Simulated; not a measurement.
Run report: EuCd2Sb2, band-structure calculation (part 1 of 2)

The run: band-structure calculation of EuCd2Sb2 (P-3m1, 5 atoms in the cell). Method and program: DFT PBE, spin-orbit coupling, plane waves, PAW.

The structure derives from a Materials Project entry.

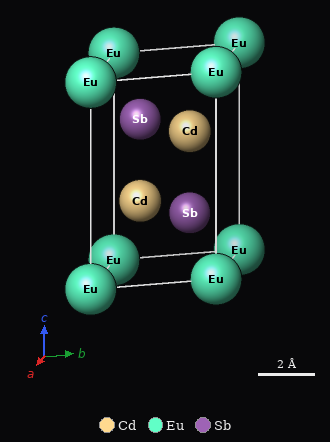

The input geometry (spheres-only view of the cell of the calculation, seen slightly off an axis). An atom can appear more than once, as a periodic image.

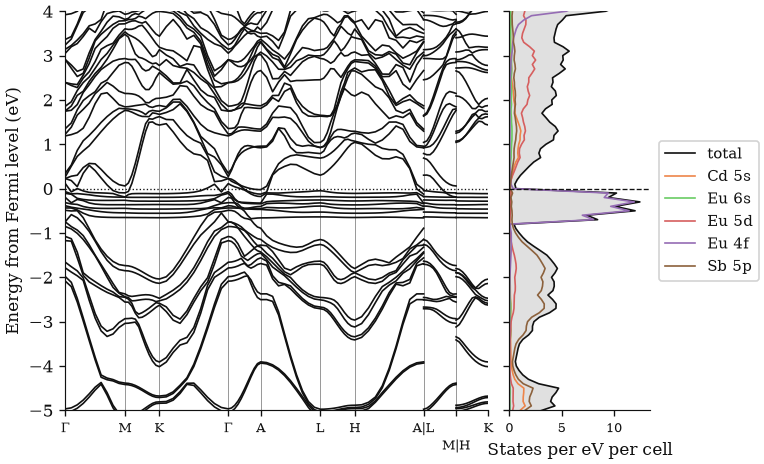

Band structure along Γ–M–K–Γ–A–L–H–A|L–M|H–K and density of states (projected on Löwdin-orthogonalised atomic shells), with energies from the Fermi level. Bands cross the Fermi level: a metal at this level of theory.

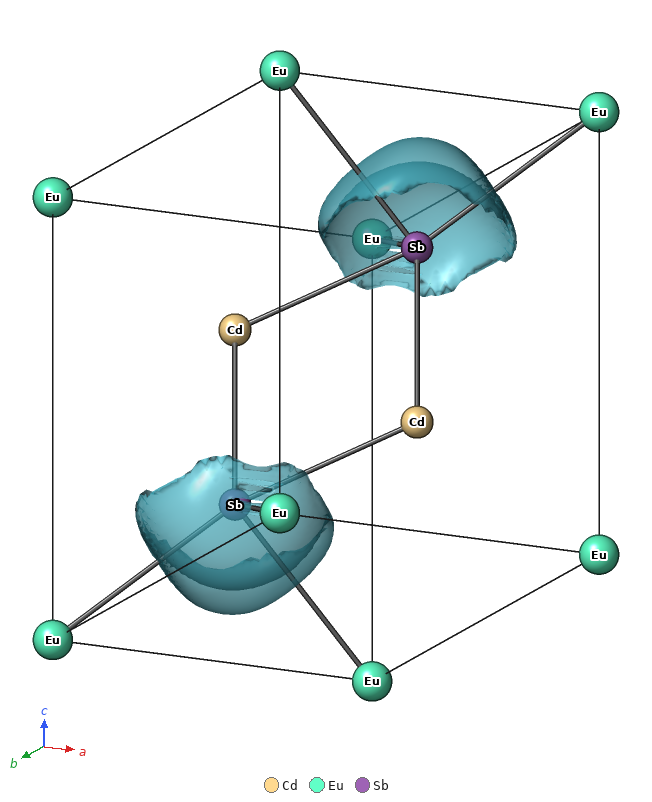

Isosurface of the ELF at 0.6 (cyan), seen at an oblique angle. Core shells and regions of very low density are left out. Sticks mark near contacts. The outline is the calculation cell. Along the contacts the grid gives the following. Cd–Sb (2.92 Å): the ELF is about 0.45 at the midpoint (no localised pair between them). Eu–Sb (3.32 Å): the ELF peaks at about 0.60 in the valence shell of Sb, 1.3 Å from its nucleus, and drops to about 0.10 between the two atoms; no shared electron pair. In a PAW calculation such maps are meaningful between the atoms, not at the nuclei.

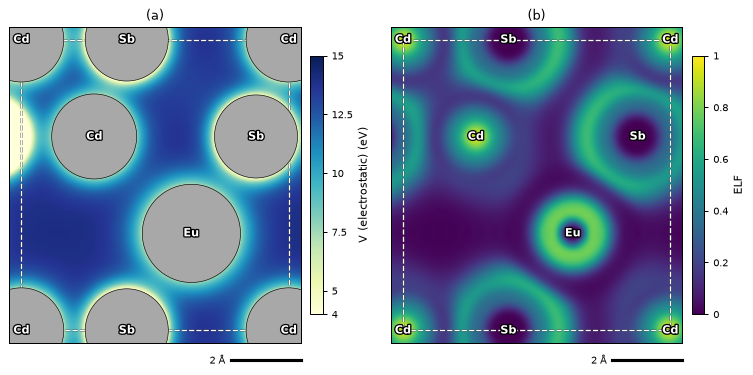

(a) electrostatic potential (local pseudopotential plus Hartree) felt by an electron; (b) electron localisation function on the (110) plane of the calculation cell. Grey discs, where drawn, cover atomic cores. Atoms in the plane: Cd, Eu and Sb. Cd–Sb (2.92 Å): the ELF is about 0.45 at the midpoint; no localised pair between them. Eu–Sb (3.32 Å): the ELF peaks at about 0.60 in the valence shell of Sb, 1.3 Å from its nucleus, and drops to about 0.10 between the two atoms (no shared electron pair). Cd–Sb (3.01 Å): the ELF is about 0.40 at the midpoint; no shared electron pair. The strong features right at Cd and Eu lie inside the PAW spheres (semicore, d or f shells) and say nothing about bonding. Outside the cores the potential energy rises away from the atoms and is highest about 2.9 Å from the nearest atoms; outside the discs it spans about 10 eV, and its zero is arbitrary.

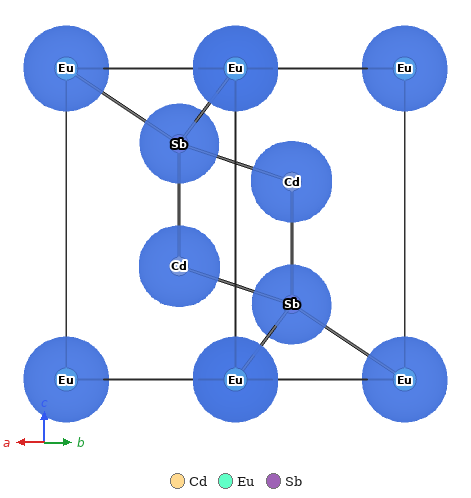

Isosurface of the valence electron density at 0.6 e/Å³ (blue), seen along [110]. Sticks mark near contacts. The outline is the calculation cell. At this value the density breaks into separate islands; it holds about 80 % of the electrons treated as valence (semicore included). It is pinched off along the Cd–Sb (2.92 Å), Eu–Sb (3.32 Å) and Cd–Sb (3.01 Å) contacts. On the grid the lowest density along these lines, outside the cores, is 0.27 e/Å³ (Cd–Sb, 2.92 Å), 0.15 e/Å³ (Eu–Sb, 3.32 Å) and 0.23 e/Å³ (Cd–Sb, 3.01 Å).

The input and output of the run follow.

Input:
```yaml
crystal:
  lattice:
    - [4.7880433181, 0.0, 0.0]
    - [-2.3940216591, 4.1465671479, 0.0]
    - [0.0, 0.0, 7.6237276655]
  atoms:
    - { symbol: Cd, position: [0.6666666667, 0.3333333333, 0.3636592224] }
    - { symbol: Cd, position: [0.3333333333, 0.6666666667, 0.6363407776] }
    - { symbol: Eu, position: [0.0, 0.0, 0.0], spin: 7.05, spin_axis: [0.0, 0.0, 1.0] }
    - { symbol: Sb, position: [0.6666666667, 0.3333333333, 0.7582650534] }
    - { symbol: Sb, position: [0.3333333333, 0.6666666667, 0.2417349466] }
basis:
  ecutwfc: 420
  ecutrho_ratio: 4
kpoints:
  mp_grid: { grid: [8, 8, 4] }
  band_path:
    path:
      - [[0.0, 0.0, 0.0], [0.5, 0.0, 0.0], [0.33333333, 0.33333333, 0.0], [0.0, 0.0, 0.0], [0.0, 0.0, 0.5], [0.5, 0.0, 0.5], [0.33333333, 0.33333333, 0.5], [0.0, 0.0, 0.5]]
      - [[0.5, 0.0, 0.5], [0.5, 0.0, 0.0]]
      - [[0.33333333, 0.33333333, 0.5], [0.33333333, 0.33333333, 0.0]]
    npoints: 10
hamiltonian:
  xc: pbe
scf:
  occupations: { method: gaussian, width: 0.05 }
  lower_state_search: "off"
  n_extra_bands: 49
output:
  forces: true
  stress: true
  eigenvalues: true
  populations: true
  hubbard: { sites: [{ species: Eu, l: f }] }
  dos: { projected: true, de: 0.02, nscf_kmesh: { grid: [12, 12, 6] } }
  bader: false
  write_density: true
  write_potential: true
  elf: true
  volumetric_format: npy
magnetization:
  noncollinear: true
  spin_orbit: true
checkpoint:
  read: start.run
  write: ck
  compress: false
  write_wavefunctions: false
  write_every: 100000
```

Command:
```bash
dft run input.yaml --threads 4 --pin off --max-ram 7168MiB --backend cpu --events-out ev --progress --plain --runs-dir out
```

What the program printed:
```
Warning: output.stress: scf.convergence.dr2_threshold = 1e-7 eV (the SCF's general default) is looser than the 5e-10 eV advised for a printed stress (1e-10 eV for each atom of the cell: 5). What an SCF threshold leaves in a stress goes as its square root, and in the free energy as the threshold itself, and one threshold admits the most on a small cell: of the crystals measured, under no hybrid functional and no lock of the moments, on runs that ended without the residual-converged pass, on stresses that held no estimate of that error, the worst erred by over 100 MPa in a component at 1e-7 eV an atom and by under 5 at 1e-10. Set scf.convergence.dr2_threshold to 5e-10 eV or tighter. The threshold is an SCF's pass mark: one that does not reach it within its budget of iterations ends unconverged, or closes short of it on a stop that the run arms, and scf.convergence.dr2_threshold's page says what that costs each kind of run
Warning: checkpoint.read: spin seed differs: saved a90fdf5cd865…, current 339a181d66fe…; the loaded state replaces the seed-built initial guess (but the starting_ns of a DFT+U solve that opens without the state's occupation matrices), so the run may converge into the producing seed's basin, or, where the symmetry group that follows from this deck's starting moments and starting_ns does not hold the saved magnetisation, lose that magnetisation at its first build. Where atoms have moved since the state was saved, this difference can also decide whether moments are moved with them. A self-consistent run of this deck without the state starts from its starting moments and, under a DFT+U term, its starting_ns
Eu: projections on atomic orbitals take those of the free atom [Kr 4d10] 4f7 5s2 5p6 5d0 6s2, of charge +0.00 (hamiltonian.pseudopotentials.projection_atoms); the dataset's partial waves leave at most 9.9e-4 of an orbital's norm unspanned inside its sphere
scf.n_extra_bands = 49 over 87 filled bands (N_el = 87.0): the run solves 136 bands
Engine: dft, aarch64-unknown-linux-gnu
Pseudopotentials: kind: paw_fr
Pseudopotential: Cd, paw_fr, valence charge 20, recommended cutoff 420 eV (normal), Cd.paw#standard-fr
Pseudopotential: Eu, paw_fr, valence charge 17, recommended cutoff 420 eV (normal), Eu.paw#standard-fr
Pseudopotential: Sb, paw_fr, valence charge 15, recommended cutoff 420 eV (normal), Sb.paw#standard-fr
Functional definition: PBE
  parameter kappa = 0.804
  parameter beta = 0.06672455060314922
  exchange = pbe_x(kappa = kappa, mu = beta*pi^2/3)
  correlation = pbe_c(beta = beta)
Crystal: 5 atoms, lattice volume = 151.361 Å³
Basis set: ecut = 420 eV, 2929 PW (Γ), exchange–correlation on 72×72×108 points (8 copies of the dense FFT grid, shifted against one another)
Bands: 136, of which v1, the nominal top of the filled ones, is band 87 counted from 1 (86 counted from 0)
Symmetry: 6 space group operations + 6 with time reversal
Magnetic group: BNS 164.89 (UNI 1319), of the structure as read, at distance tolerance 5.3e-5 Å
k-points: 35 of 256 (time reversal used)
Projection manifold: j_resolved (fully-relativistic pseudo-atomic orbitals)
Non-local potential: Cd, projectors of the file, l = 0: 3, l = 1: 4, l = 2: 4, l = 3: 2
Non-local potential: Eu, projectors of the file, l = 0: 3, l = 1: 4, l = 2: 4, l = 3: 6
Non-local potential: Sb, projectors of the file, l = 0: 2, l = 1: 4, l = 2: 4, l = 3: 4
PAW form: soft (Blöchl's): semilocal exchange-correlation on the pseudo side does not see the compensation charge
PAW one-centre angular grid: Cd, 590 points (default); XC on 64 Gauss nodes
PAW one-centre angular grid: Eu, 590 points (default); XC on 64 Gauss nodes
PAW one-centre angular grid: Sb, 590 points (default); XC on 96 Gauss nodes
Initial density: read from a saved state, or passed on in memory by an earlier SCF of this step, an earlier step, the calling program or the single point that the run made first
Stability of the state it starts from, as read at its close in the noncollinear treatment: not read negative (Ritz values of 1 − χ₀K, real part plus size of imaginary part, from 1.1 to 3.8, by its mixing steps under the symmetry group of the SCF that read it)
Starting moments: Σ|m| = 7.05 μB on 1 of 5 sites; this step starts from the density that it was given
Initial wavefunctions: pseudopotential atomic-orbital guess
Functional: x = pbe(κ = 0.804, μ = 0.2195149727645171), c = pbe(β = 0.06672455060314922)
iter 1 solved again at ethr=1.42e-6 eV; its pass at ethr=3.10e-3 eV (dr2=1.24e-3 eV) is discarded
```

The run behind this (5 atoms in its input, 3 SCF iterations) took 7.4 min of wall time on 4 threads of Arm Neoverse V2, with a peak memory of 3.1 GiB. The host was shared, and the program was a development build.
